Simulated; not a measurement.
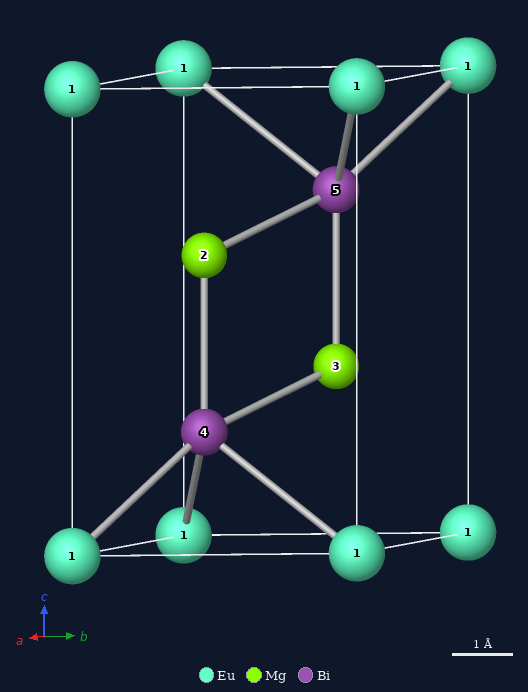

The starting point is crystalline EuMg2Bi2 (built on the EuMg2Bi2-type type). A ball-and-stick model of the cell of the calculation, seen from a free direction.

These are results of an electronic-structure code, DFT PBE+U, scalar-relativistic, plane waves, PAW, not measurements. Set-up: plane-wave cutoff 420 eV; k-point mesh 6 × 6 × 4; occupations gaussian; smearing width 0.05 eV; U Eu 6.0 eV; collinear spin.

The variant: The cell is strained by +1.3 % along [1 2 −1], −0.2 % roughly along [3 1 1], −1.2 % along [0 2 1] (volume −0.2 %) and atoms are displaced by up to 0.18 Å (root mean square over those that move 0.11 Å) relative to the cell: Bi4 0.11 Å roughly along [1 1 0], Eu1 0.18 Å along [−2 −3 1], Mg3 0.08 Å along [3 2 −2]. No relaxation follows.

Input file:
```yaml
crystal:
  lattice:
    - [4.8249622972, 0.012991776, 0.012926646]
    - [-2.4012299406, 4.1925183406, -0.0554733005]
    - [0.0211138455, -0.0924347678, 7.9068266272]
  atoms:
    - { symbol: Eu, position: [-0.0231148844, -0.0370001148, 0.0107866515], spin: 7.66 }
    - { symbol: Mg, position: [0.6573336855, 0.3321614996, 0.6289451149] }
    - { symbol: Mg, position: [0.3450378994, 0.6739189515, 0.3648469709] }
    - { symbol: Bi, position: [0.6901321151, 0.355487564, 0.2526376475] }
    - { symbol: Bi, position: [0.3306111843, 0.6754320997, 0.7427836152] }
basis:
  ecutwfc: 420
  ecutrho_ratio: 4
kpoints:
  mp_grid: { grid: [6, 6, 4] }
hamiltonian:
  xc: pbe
  hubbard:
    sites:
      - { species: Eu, l: f, u_eff: 6.0, starting_ns: start.occupation_matrices }
    ns_hold: { iters: 6 }
scf:
  occupations: { method: gaussian, width: 0.05 }
  lower_state_search: "off"
output:
  forces: true
  stress: true
  eigenvalues: true
  populations: true
  hubbard: { sites: [{ species: Eu, l: f }] }
magnetization:
  spin_polarized: true
```

Launched with:
```bash
dft run input.yaml --threads 4 --pin off --max-ram 7168MiB --backend cpu --events-out ev --progress --plain --runs-dir out
```

> What is the effect?

Among the bonded contacts that change: Bi–Eu 3.418 → 3.225 to 3.706 Å, Bi–Mg 2.961 → 2.880 to 3.016 Å, Bi–Mg 2.991 → 2.981 to 2.989 Å. The space group (tolerance 0.01 Å) goes from P-3m1 (No. 164) to P1 (No. 1). Energy change: +21.1 meV per atom. Pressure: 0.1 GPa before, 0.6 GPa after. The principal stresses (compression positive) are 1.0 GPa roughly along [1 −1 −1], 0.5 GPa along [2 −1 2], 0.3 GPa roughly along [1 1 0]. The largest force is 0.6 eV/Å, on Eu1, along [1 2 −1]. The forces mostly point back along the displacements (cosine −0.86). The absolute magnetisation stays at 7.23 μB per cell. The gap on the k-mesh: 0.20 eV before, 0.21 eV after.

Drawn alike, the variant:

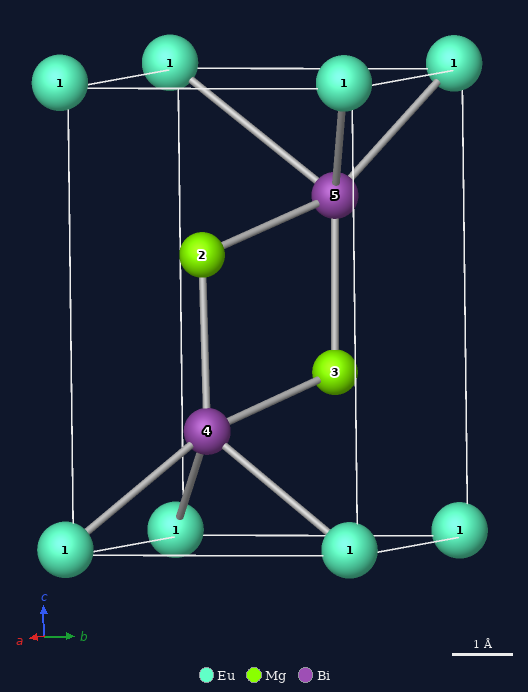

Wall time of the runs with 5 atoms in the input: PBE+U fixed-volume relaxation, 16 s; PBE+U single point, 41 s. They ran on 4 threads of Arm Neoverse V2. The times give a sense of scale, and aren't a controlled comparison. The hosts were shared, so the times are rough. The program was a development build.
